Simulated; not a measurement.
# Single-point calculation of C

System: C (P1, 8 atoms in the cell).
Method: DFT, LDA, plane waves, PAW, spin-polarised.

The structure derives from an entry of the Crystallography Open Database. Some settings of this run were made unusual or wrong on purpose. Figures and captions count atoms from 1; the log counts them from 0 in places.

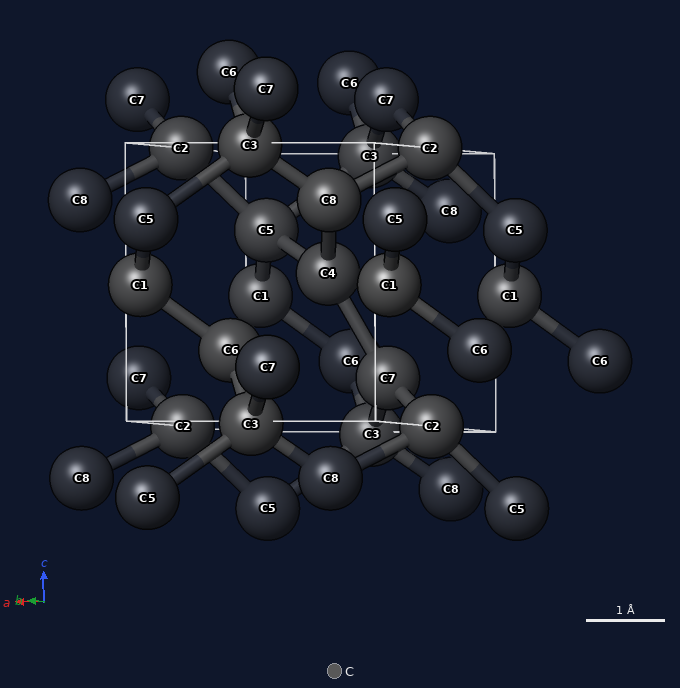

Fig. 1: The structure as given in the input (ball-and-stick view of the cell of the calculation, set on other vectors, seen at an oblique angle; neighbours outside the cell are drawn fainter; atoms are numbered from 1 in the order of the input). An atom can appear more than once, as a periodic image. Near neighbours in the periodic cell (some may lie outside the picture): C has 2 C at 1.23 to 1.45 Å; C has 3 C at 1.27 to 1.60 Å; C has 4 C at 1.23 to 1.74 Å.

Input file
```yaml
crystal:
  lattice:
    - [3.572391588, 0.0208063296, -0.033717473]
    - [-0.0208063296, -3.5447151641, 0.0155612248]
    - [0.033717473, 0.0155612248, -3.5349572963]
  atoms:
    - { symbol: C, position: [0.489852923, -0.0039232355, -0.0597469699] }
    - { symbol: C, position: [0.0014865018, 0.5270341722, 0.0296935274] }
    - { symbol: C, position: [-0.0072160195, 0.0428219987, 0.5199822827] }
    - { symbol: C, position: [0.5528549157, 0.5622282474, 0.4590254245] }
    - { symbol: C, position: [0.7146237468, 0.737936698, 0.7911076325] }
    - { symbol: C, position: [0.261952601, 0.1926461743, 0.6738849882] }
    - { symbol: C, position: [0.1825770701, 0.7022287435, 0.2888758078] }
    - { symbol: C, position: [0.8038682612, 0.2390272014, 0.2971773068] }
basis:
  ecutwfc: 420
kpoints:
  mp_grid: { grid: [6, 6, 6] }
hamiltonian:
  xc: lda
scf:
  occupations: { method: gaussian, width: 0.05 }
  max_iter: 50
output:
  forces: true
  eigenvalues: true
  stress: true
magnetization:
  spin_polarized: true
  initial_magnetization: 7
```

Run on 2 threads of Arm Neoverse V2, 24 GiB of memory available, shared host.

Run as:
```bash
dft run input.yaml --threads 2 --pin off --max-ram 5120MiB --backend cpu --events-out ev --progress --plain --runs-dir out
```

Log
```
Engine: dft, aarch64-unknown-linux-gnu
Pseudopotentials: kind: paw
Pseudopotential: C, paw, valence charge 4, recommended cutoff 420 eV (normal), C.paw
Functional definition: SPW92
  exchange = slater_x
  correlation = pw_c
Crystal: 8 atoms, lattice volume = 44.757 Å³
Basis set: ecut = 420 eV, 875 PW (Γ)
Bands: 28, of which v1, the nominal top of the filled ones, is band 16 counted from 1 (15 counted from 0)
Symmetry: 1 space group operations
Space group: P1 (ITA 1), of the structure as read, at distance tolerance 3.6e-5 Å
Magnetic group: BNS 1.1 (UNI 1), of the structure as read, at distance tolerance 3.6e-5 Å
k-points: 112 of 216 (time reversal used)
Non-local potential: C, projectors of the file, l = 0: 2, l = 1: 2, l = 2: 1
PAW form: soft (Blöchl's): semilocal exchange-correlation on the pseudo side does not see the compensation charge
PAW frozen core: C, regenerated for the run's functional, and the local potential with it (the file was generated under x = pbe(κ = 0.804, μ = 0.2195149727645171), c = pbe(β = 0.06672455060314922))
PAW one-centre angular grid: C, 110 points (default); XC on 64 Gauss nodes
Initial density: superposition of atomic densities (chi_scale 0.1, normalization cell)
Starting moments: Σ|m| = 7 μB on 8 of 8 sites
Initial wavefunctions: pseudopotential atomic-orbital guess
Functional: x = slater, c = lda
SCF iter   1: F=—  HF=-1917.788011 eV  |F-HF|=—  |Δ(HF+E_count)|=         —  Δρ=1.00e-1 (↑9.31e-2 ↓1.00e-1)  dr2=1.00e1  dr2_m=9.68e-1  M=7.000 μB ∫|m|=7.000 μB  β_m=1.00  ethr=3.10e-3  ⟨swp⟩=6.3  Hψ=29520  notcnv=0
preconditioner: auto → Kerker (q_TF=auto, 2.580 Å⁻¹)  [metal: Δε(μ)=0.008 eV  Ē_g=17.346 eV  σ=0.050 eV  W_gap=0.09  n_scr=18 (ndim 8)  ℏωp=31.4 eV  f_vac=0.000  D(μ)=1.69/eV (n_scr^D=18)]
spin=Collinear: Kerker preconditioning applied to the charge; magnetization (m = ρ↑ − ρ↓) channel mixes plain (no charge-response kernel on spin).
SCF iter   2: F=—  HF=-1931.756916 eV  |F-HF|=—  |Δ(HF+E_count)|=         —  Δρ=1.24e-1 (↑1.00e-1 ↓1.24e-1)  dr2=5.44e0  dr2_m=3.47e0  M=0.462 μB ∫|m|=0.571 μB  β_m=0.30  ethr=3.10e-3  ⟨swp⟩=2.6  Hψ=13157  notcnv=0  defer=921
Mixer restart at iter 2: flushing history
SCF iter   3: F=—  HF=-1932.133466 eV  |F-HF|=—  |Δ(HF+E_count)|=   3.77e-1  Δρ=9.15e-2 (↑7.31e-2 ↓9.15e-2)  dr2=3.00e0  dr2_m=1.86e0  M=0.293 μB ∫|m|=0.393 μB  β_m=0.30  ethr=3.10e-3  ⟨swp⟩=3.0  Hψ=10690  notcnv=0  defer=921
SCF iter   4: F=—  HF=-1931.561019 eV  |F-HF|=—  |Δ(HF+E_count)|=   5.72e-1  Δρ=5.11e-2 (↑4.79e-2 ↓5.11e-2)  dr2=8.75e-2  dr2_m=9.76e-1  M=0.174 μB ∫|m|=0.268 μB  β_m=0.30  ethr=3.10e-3  ⟨swp⟩=2.5  Hψ=12012  notcnv=0  defer=935
SCF iter   5: F=—  HF=-1931.926594 eV  |F-HF|=—  |Δ(HF+E_count)|=   3.66e-1  Δρ=3.68e-2 (↑3.47e-2 ↓3.68e-2)  dr2=2.62e-2  dr2_m=5.14e-1  M=0.123 μB ∫|m|=0.198 μB  β_m=0.30  ethr=2.73e-4  ⟨swp⟩=2.3  Hψ=9284  notcnv=0  defer=1314
SCF iter   6: F=—  HF=-1932.119233 eV  |F-HF|=—  |Δ(HF+E_count)|=   1.93e-1  Δρ=2.59e-2 (↑2.55e-2 ↓2.59e-2)  dr2=3.36e-3  dr2_m=2.69e-1  M=0.092 μB ∫|m|=0.148 μB  β_m=0.30  ethr=8.19e-5  ⟨swp⟩=2.5  Hψ=9523  notcnv=0  defer=1314
SCF iter   7: F=—  HF=-1932.215602 eV  |F-HF|=—  |Δ(HF+E_count)|=   9.64e-2  Δρ=1.87e-2 (↑1.86e-2 ↓1.87e-2)  dr2=2.73e-4  dr2_m=1.42e-1  M=0.065 μB ∫|m|=0.110 μB  β_m=0.30  ethr=1.05e-5  ⟨swp⟩=2.0  Hψ=8612  notcnv=0  defer=1314
SCF iter   8: F=—  HF=-1932.265923 eV  |F-HF|=—  |Δ(HF+E_count)|=   5.03e-2  Δρ=1.34e-2 (↑1.34e-2 ↓1.34e-2)  dr2=8.08e-5  dr2_m=7.39e-2  M=0.054 μB ∫|m|=0.087 μB  β_m=0.30  ethr=8.55e-7  ⟨swp⟩=2.8  Hψ=8808  notcnv=0  defer=1314
Mixer restart at iter 8: flushing history
spin-set hold released at iteration 8 (site moments contracting): the magnetisation degrees of freedom join the quasi-Newton model from the next iteration; the mixer history was flushed
SCF iter   9: F=—  HF=-1932.291890 eV  |F-HF|=—  |Δ(HF+E_count)|=   2.60e-2  Δρ=9.73e-3 (↑9.70e-3 ↓9.73e-3)  dr2=5.36e-5  dr2_m=3.87e-2  M=0.044 μB ∫|m|=0.068 μB  β_m=0.65  ethr=2.52e-7  ⟨swp⟩=3.3  Hψ=10024  notcnv=0  defer=1314
SCF iter  10: F=—  HF=-1932.320891 eV  |F-HF|=—  |Δ(HF+E_count)|=   2.90e-2  Δρ=5.12e-4 (↑5.12e-4 ↓5.00e-4)  dr2=1.15e-5  dr2_m=1.01e-4  M=0.002 μB ∫|m|=0.007 μB  β_m=0.82  ethr=1.67e-7  ⟨swp⟩=3.3  Hψ=13274  notcnv=0  defer=1314
SCF iter  11: F=—  HF=-1932.320970 eV  |F-HF|=—  |Δ(HF+E_count)|=   7.85e-5  Δρ=1.26e-4 (↑1.24e-4 ↓1.26e-4)  dr2=1.57e-6  dr2_m=6.00e-6  M=0.000 μB ∫|m|=0.002 μB  β_m=0.91  ethr=3.60e-8  ⟨swp⟩=2.1  Hψ=9125  notcnv=0  defer=1314
SCF iter  12: F=—  HF=-1932.320975 eV  |F-HF|=—  |Δ(HF+E_count)|=   5.18e-6  Δρ=3.32e-5 (↑2.57e-5 ↓3.32e-5)  dr2=1.04e-6  dr2_m=9.98e-8  M=0.000 μB ∫|m|=0.000 μB  β_m=0.83  ethr=4.91e-9  ⟨swp⟩=2.0  Hψ=8540  notcnv=0  defer=1314
SCF iter  13: F=—  HF=-1932.320975 eV  |F-HF|=—  |Δ(HF+E_count)|=   1.60e-7  Δρ=1.04e-5 (↑1.04e-5 ↓6.98e-6)  dr2=3.32e-8  dr2_m=2.45e-8  M=0.000 μB ∫|m|=0.000 μB  β_m=0.91  ethr=3.13e-10  ⟨swp⟩=10.5  Hψ=35512  notcnv=0
SCF iter  14: F=—  HF=-1932.320975 eV  |F-HF|=—  |Δ(HF+E_count)|=   1.54e-8  Δρ=2.49e-6 (↑1.61e-6 ↓2.49e-6)  dr2=3.91e-9  dr2_m=1.09e-9  M=0.000 μB ∫|m|=0.000 μB  β_m=0.91  ethr=1.04e-10  ⟨swp⟩=3.5  Hψ=14412  notcnv=0
SCF iter  15: F=—  HF=-1932.320975 eV  |F-HF|=—  |Δ(HF+E_count)|=  1.25e-10  Δρ=5.12e-7 (↑4.82e-7 ↓5.12e-7)  dr2=1.64e-10  dr2_m=7.79e-11  M=0.000 μB ∫|m|=0.000 μB  β_m=0.96  ethr=1.22e-11  ⟨swp⟩=3.0  Hψ=11941  notcnv=0
SCF iter  16: F=-1932.320975 eV  HF=-1932.320975 eV  |F-HF|=1.59e-12  |Δ(HF+E_count)|=  3.02e-11  Δρ=1.07e-7 (↑9.81e-8 ↓1.07e-7)  dr2=7.44e-12  dr2_m=3.02e-12  M=-0.000 μB ∫|m|=0.000 μB  ethr=1.00e-12  ⟨swp⟩=2.0  Hψ=10289  notcnv=0
SCF 1 converged in 16 iterations: F = -1932.320975 eV  dr2 = 7.44e-12
  greatest PAW one-centre occupation: 0.719 electrons in one spin orbital (limit 2), on the C atom at site 2 (counted from 0), in its partial waves of l = 0
```

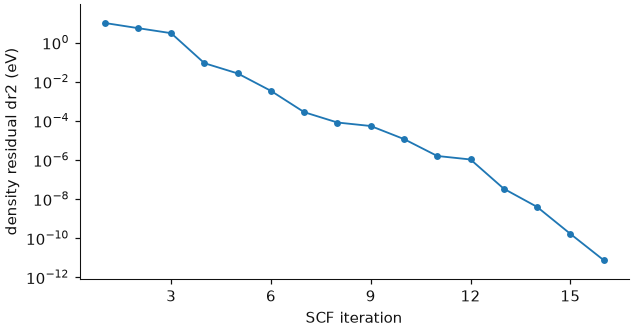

Fig. 2: Convergence of the self-consistent field: density residual dr2 against the SCF iteration. The residual falls at every step.

```
WARN: the starting moments were not kept: the SCF closed with an absolute magnetisation of 2.4e-6 μB, where they sum to 7 μB in size (8 sites). That is at most 0.1 of that sum. Measured as dr2_m measures the in/out step, that magnetisation stands 1.0e-12 eV from none, at or under the dr2_threshold of 1.0e-7 eV: it is no larger than a step whose dr2_m would equal this threshold. The system may hold no moment; this SCF shows only that its start led to no more than that. To try another start: raise the starting moments (crystal.atoms[].spin, magnetization.per_species, magnetization.initial_magnetization, or on a non-collinear deck that types none of these the spinor_matrix: blocks that start its atoms; where the total moment is fixed, keep their sum and leave initial_magnetization as it is; typed ones take the place of any that the run laid by itself, positive ones on a crystal's lanthanoids without a Hubbard term where scf.initial_density.shell_occupations: [] is typed) or, if the notice of its spin-set hold's release reads "site moments contracting" or "site moments show no strong build", lengthen the hold (scf.mixing.spin_hold: { on: { confirm: 4 } }). Each may lead to a state that holds a moment. A second SCF, from the converged charge density, with the starting moments and any scf.initial_density.shell_occupations laid on it anew, would have followed, and was not run: the deck does not ask for one (magnetization.retry_lost_moments is false, the default). To let it run, set magnetization.retry_lost_moments: true and run the deck again, where that key's refused combinations let it; where memory then withholds it, that run's warning says so.
SCF converged after 16 iterations
Magnetization: -0.0000 μB (16.0000 up, 16.0000 down)
Absolute magnetization: 0.0000 μB (∫|ρ↑−ρ↓|, with the PAW one-centre terms)
Spin contamination: 0.0000 ħ² per cell (⟨S²⟩ above its minimum at these occupations)
Per-site moments (μB) at R_I (Å): [(-3.0789326937698333e-7, 0.5461198930951549), (-7.076594285119585e-8, 0.5293494114210183), (-5.220698262093677e-8, 0.5061496480371996), (-1.9068606910249393e-7, 0.5984148223637794), (8.332170992554452e-8, 0.5461198930951549), (9.364832931645382e-8, 0.5061496480371996), (1.4439731454518671e-7, 0.5293494114210183), (2.3580448629440478e-7, 0.5218667083637463)]
Free energy (F): -1932.320975 eV
Harris-Foulkes:  -1932.320975 eV  (|F-HF|=1.59e-12)
Internal energy: -1932.320198 eV  (E = F + TS)
E sigma→0 (E₀):  -1932.320587 eV
Entropy (-TS):   -0.000777 eV (-0.097 meV/atom)
Fermi energy:    14.451539 eV
--- Per-component energies (eV) ---
  E_band       = 130.166583
  E_kinetic    = 756.750895
  E_local      = -565.221139  (includes V_loc(G=0)·N_el)
  E_nonlocal   = 232.869286
  E_hartree    = 126.922415
  E_xc         = -390.071768
  E_vxc        = -485.541948  (∫ρ·V_xc dr)
  E_paw        = -736.201279  (= ΣΔE_a)
  E_vpaw       = -62.535414  (= ΣTr[D̂ρ^β])
  E_aug_tail   = 0.000080  (compensation charges beyond the density's cutoff)
  E_ewald      = -1357.871348
  E_core_change = 0.502660  (= ΣΔE_core)
  E_smearing   = -0.000777  (= −TS)
  E_closure    = 0.000000  (closes the sum)
  Σ components = -1932.320975   (vs F -1932.320975, Δ=0.00e0)
--- Forces (eV/Å), atoms counted from 1 ---
  atom   1  C     -2.20481237    -2.53872569    -5.48393200
  atom   2  C     -4.32175476     6.67365191     5.00634992
  atom   3  C     -1.64696210    13.13192479     1.47861767
  atom   4  C     -5.17451017     7.05332928    -2.64958424
  atom   5  C      4.26424686     0.95188314     3.00385838
  atom   6  C      9.71343557    -9.23794866   -11.16790858
  atom   7  C      9.60191877    -7.94767514    -1.20810618
  atom   8  C    -10.23156658    -8.08644438    11.02070683
  max |Σ_I F_I| component: 4.76e-6 eV/Å
--- Stress (GPa, compression-positive) ---
       62.015353     -21.707723     -13.008030
      -21.707723      52.347751      18.112895
      -13.008030      18.112895      53.199685
  P = ⅓ Tr σ = 55.8543 GPa (558.543 kbar)
--- Band table (eV; the first three rows and the last of 224) ---
  k-point 0 ↑: bands = ["-8.8226", "-2.0762", "-1.9156", "-0.1761", "0.7390", "1.4951", "2.2027", "5.1586", "5.3508", "6.4052", "7.1591", "7.7202", "8.5602", "11.1741", "12.8694", "13.6316", "14.8732", "15.2222", "16.4061", "16.6106", "17.3146", "17.9723", "21.0302", "22.0498", "22.4076", "23.8181", "26.7805", "29.7826"]
  k-point 1 ↑: bands = ["-8.5916", "-3.2135", "-1.4470", "-0.0299", "0.7477", "1.3517", "3.3072", "4.5613", "5.5891", "6.0700", "6.8056", "7.6111", "8.5398", "10.5598", "12.3069", "13.9981", "14.5160", "15.4093", "16.7300", "17.3290", "18.4350", "18.8061", "21.2754", "22.5357", "22.6837", "24.2175", "26.8649", "29.2064"]
  k-point 2 ↑: bands = ["-7.9390", "-4.8190", "-1.0683", "0.3142", "1.0503", "1.6402", "3.4301", "4.3838", "4.8478", "6.0641", "6.3308", "7.8518", "8.7946", "9.9631", "11.0215", "13.1183", "14.7334", "15.6089", "18.3229", "18.8002", "19.9495", "21.0123", "21.8064", "23.3662", "23.9648", "24.9514", "26.3317", "27.8737"]
  k-point 111 ↓: bands = ["-4.6936", "-3.6750", "-3.4420", "-2.1826", "-1.2318", "-0.1387", "0.7903", "1.2423", "7.0106", "7.8100", "8.3754", "10.6186", "11.2411", "11.6196", "13.6672", "14.1622", "16.1998", "16.6979", "17.5187", "18.3114", "19.4058", "20.5732", "21.8320", "23.4637", "24.5642", "25.0541", "26.3236", "26.5327"]
```

What the run reported

| quantity | value |
| --- | --- |
| outcome | converged |
| space group (tolerance 0.01 Å) | P1 (1) |
| electrons treated | 32 |
| free energy | −1932.3210 eV |
| Fermi energy | 14.452 eV |
| gap on the k-point mesh | none (metallic) |
| net moment of the cell | 0.00 μB |
| integrated absolute moment | 0.00 μB |
| pressure | 55.85 GPa |
| largest force (length of the vector) | 17.447 eV/Å |
| wall time | 22 s (CPU time 43 s) |
| peak memory | 0.47 GiB |

This input holds a deliberate fault: a spin that needn't suit the system (`magnetization`). It hardly changed the energy here: the run converged to that of the sound run within 1 meV per atom. The program warns: starting moments were lost or changed.
